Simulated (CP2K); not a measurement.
**Al: 6 runs along one coordinate**

System: Al (Fm-3m, 1 atom in the cell).
Method: Kohn-Sham DFT of a periodic cell, r2SCAN, GTH-SCAN with UZH-TZVP basis, no spin polarisation (CP2K 2026.2).

The 6 runs differ only in the geometry, by an even scaling of the cell at fixed fractional positions. The structure derives from an entry of the Crystallography Open Database.

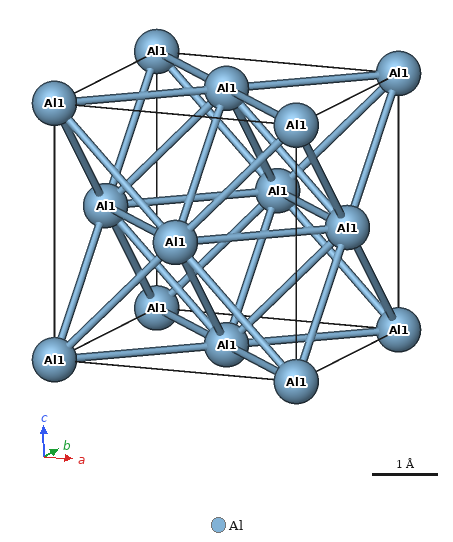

Figure 1. The structure of run 4 (ball-and-stick view of the cell 4 times as large as that of the calculation, set on its symmetry axes, seen slightly off an axis; atoms are numbered from 1 in the order of the input). An atom can appear more than once, as a periodic image.

**Input of run 4**
```
&GLOBAL
  PROJECT al_eos
  RUN_TYPE ENERGY_FORCE
  PRINT_LEVEL LOW
&END GLOBAL
&FORCE_EVAL
  METHOD QS
  STRESS_TENSOR ANALYTICAL
  &DFT
    BASIS_SET_FILE_NAME BASIS_MOLOPT_UZH
    POTENTIAL_FILE_NAME POTENTIAL_UZH
    WFN_RESTART_FILE_NAME previous-RESTART.kp
    &MGRID
      CUTOFF 675
      REL_CUTOFF 60
      NGRIDS 5
    &END MGRID
    &QS
      METHOD GPW
      EPS_DEFAULT 1.0E-10
    &END QS
    &KPOINTS
      SCHEME MONKHORST-PACK 11 11 11
      GAMMA_CENTERED T
      SYMMETRY T
      SYMMETRY_BACKEND SPGLIB
    &END KPOINTS
    &SCF
      SCF_GUESS RESTART
      EPS_SCF 1.0E-6
      MAX_SCF 100
      ADDED_MOS 8
      CHOLESKY OFF
      EPS_EIGVAL 1.0E-7
      &DIAGONALIZATION ON
        ALGORITHM STANDARD
      &END DIAGONALIZATION
      &MIXING ON
        METHOD BROYDEN_MIXING
        ALPHA 0.4
        BETA 1.5
        NBUFFER 8
      &END MIXING
      &SMEAR ON
        METHOD FERMI_DIRAC
        ELECTRONIC_TEMPERATURE [K] 1160.452
      &END SMEAR
    &END SCF
    &XC
      &XC_FUNCTIONAL
        &MGGA_X_R2SCAN
        &END MGGA_X_R2SCAN
        &MGGA_C_R2SCAN
        &END MGGA_C_R2SCAN
      &END XC_FUNCTIONAL
    &END XC
    &PRINT
      &KPOINTS ON
      &END KPOINTS
      &MULLIKEN ON
      &END MULLIKEN
      &MO ON
        ENERGIES T
        OCCUPATION_NUMBERS T
        &EACH
          QS_SCF 0
        &END EACH
        ADD_LAST NUMERIC
      &END MO
    &END PRINT
  &END DFT
  &SUBSYS
    &CELL
      A 2.8824708653 0.0000000000 0.0000000000
      B 1.4412354327 2.4962929950 0.0000000000
      C 1.4412354327 0.8320976650 2.3535276061
      PERIODIC XYZ
    &END CELL
    &COORD
      SCALED
      Al  0.0000000000 0.0000000000 0.0000000000
    &END COORD
    &KIND Al
      BASIS_SET TZVP-MOLOPT-SCAN-GTH-q3
      POTENTIAL GTH-SCAN-q3
    &END KIND
    &PRINT
      &ATOMIC_COORDINATES ON
      &END ATOMIC_COORDINATES
      &CELL ON
      &END CELL
      &SYMMETRY ON
      &END SYMMETRY
    &END PRINT
  &END SUBSYS
  &PRINT
    &FORCES ON
    &END FORCES
    &STRESS_TENSOR ON
    &END STRESS_TENSOR
  &END PRINT
&END FORCE_EVAL
```

Command:
```bash
OMP_NUM_THREADS=1 cp2k.psmp -i al_eos.inp -o al_eos.out
```

Run 2 differs from it as follows:
```diff
-      A 2.8824708653 0.0000000000 0.0000000000
-      B 1.4412354327 2.4962929950 0.0000000000
-      C 1.4412354327 0.8320976650 2.3535276061
+      A 2.8248059117 0.0000000000 0.0000000000
+      B 1.4124029558 2.4463536802 0.0000000000
+      C 1.4124029558 0.8154512268 2.3064443686
```

**Results, with one run withheld**

| run | volume per atom (Å³) | free energy per atom, from the lowest run given (meV) | pressure (GPa) |
| --- | --- | --- | --- |
| 1 | 15.607 | 0.00 | 1.50 |
| 2 | 15.939 | ? | ? |
| 3 | 16.271 | 1.58 | −2.14 |
| 4 | 16.935 | 16.72 | −5.06 |
| 5 | 17.267 | 28.51 | −6.29 |
| 6 | 17.599 | 42.69 | −7.38 |

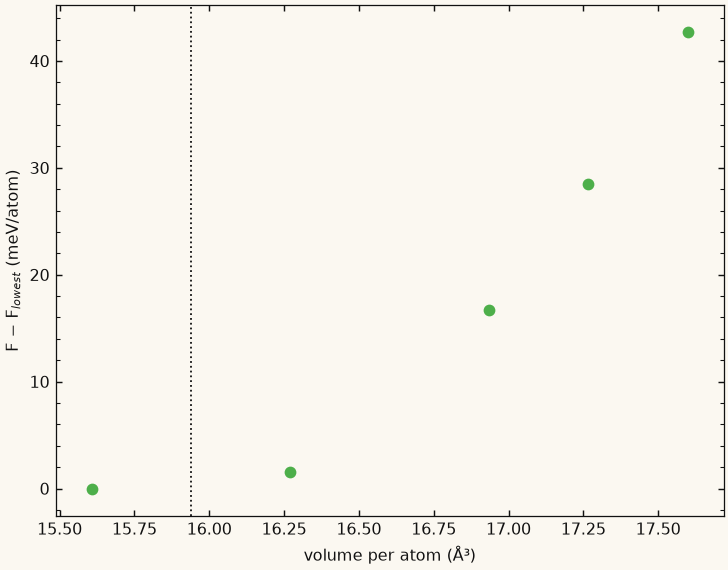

Figure 2. Free energy per atom of the runs given; the dotted line marks run 2.

What should run 2 give?

A cubic polynomial in V^(−2/3) (the Birch–Murnaghan form), fitted to the 5 runs given, misses them by at most 0.01 meV per atom. With x = V^(−2/3) − 0.15300 Å⁻², it reads F = 10.242 − 4233.7 x + 3.8869e+05 x² + 5.3475e+05 x³ (meV per atom). At run 2 it gives −1.10 meV per atom, and the run itself gives −1.09. The slope of the fit gives a pressure −dF/dV of −0.42 GPa there, and the run prints −0.42 GPa. The fit has its minimum at 15.864 Å³ per atom, where V d²F/dV² gives 89.5 GPa: the bulk modulus at this level, since symmetry fixes the shape and the positions.

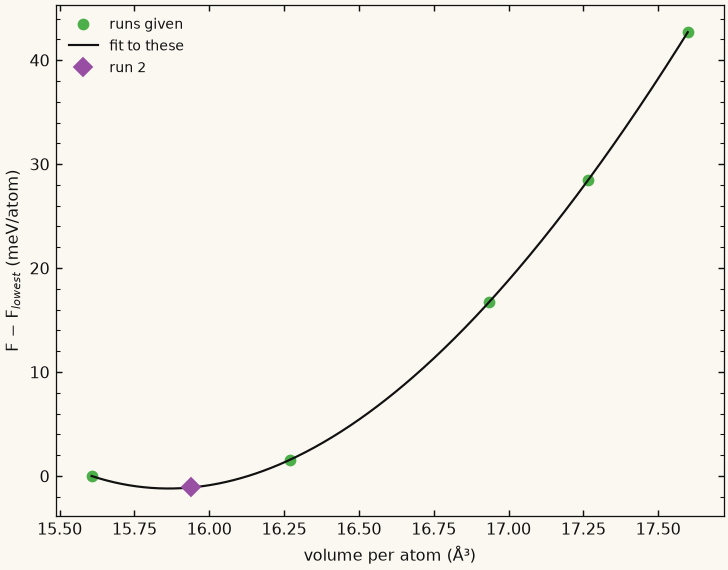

Figure 3. The fit and the withheld run.

**Some lines of the output (run 2)**
```
[...]
 CELL| Volume [angstrom^3]:                                            15.938625
 CELL_REF| Volume [angstrom^3]:                                        15.938625
                        Smear method:                                FERMI_DIRAC
  Step     Update method      Time    Convergence         Total energy    Change
  Fermi energy:                                                 0.27044086819237
  Total energy:                                                -2.07713727573158
  Total energy (extrapolated to T->0):                         -2.07691495102204
 MO| E(Fermi):            0.270441 a.u.          7.359070 eV
 MO| Band gap:            0.502594 a.u.         13.676284 eV
```

Timing: 6 timed runs behind this (r2SCAN single point) took 56 to 75 s of wall time each (median 67 s), on one thread of Intel Xeon Platinum 8375C (Ice Lake). The hosts were shared, so the times are rough.
